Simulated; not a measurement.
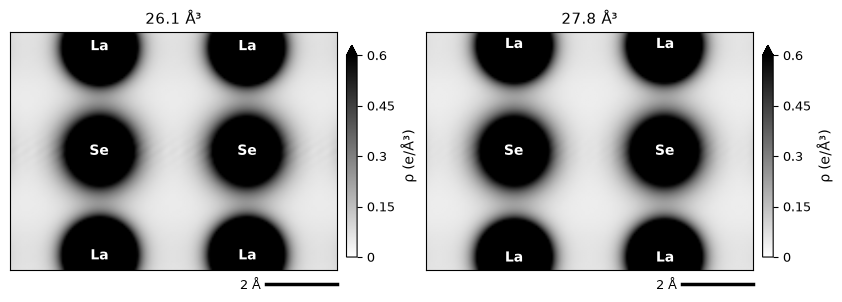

LaSe. The valence pseudo-density of cells scaled evenly to different volumes (given per atom above each panel), on the (101̄) plane of each (indices in the axes of the cell below), at one length scale and on one colour scale.

Theory: Kohn-Sham DFT of a periodic cell, PBE, built-in PAW.

Core electrons are frozen (PAW), and the valence fields are smoothed inside the atomic spheres.

The largest cell:

```
La Se
1.0
     0.00000    3.03000    3.03000
     3.03000    0.00000    3.03000
     3.03000    3.03000    0.00000
La Se
1 1
Direct
  0.00000 0.00000 0.00000
  0.50000 0.50000 0.50000
```

| volume (Å³/atom) | La–Se contact in the plane (Å) | ρ at its midpoint (e/Å³) | pressure (GPa) | 
| --- | --- | --- | --- |
| 26.15 | 2.968 | 0.247 | 7.1 | 
| 26.71 | 2.989 | ? | ? | 
| 27.82 | 3.030 | 0.222 | 1.7 | 

Question: Estimate the missing row, and compare with the calculation.

Answer: Over the known rows ln ρ falls by 1.72 per Å of La–Se distance (the line through the two), which gives 0.238 e/Å³ at 2.989 Å; the calculation gives 0.238 e/Å³. For the pressure, a straight line in volume between the neighbouring rows gives 5.3 GPa; the calculation gives 5.1.

Timing: 3 timed runs behind this (PBE single point; inputs of 2 atoms) took 2.6 to 2.8 s of wall time each, on one thread of Intel Xeon at 2.3 GHz. Launch command: `dft run input.yaml --threads 1 --pin off --max-ram 3584MiB --backend cpu --events-out ev --progress --plain --runs-dir out`. The hosts were shared, so the times are rough. The program was a development build.
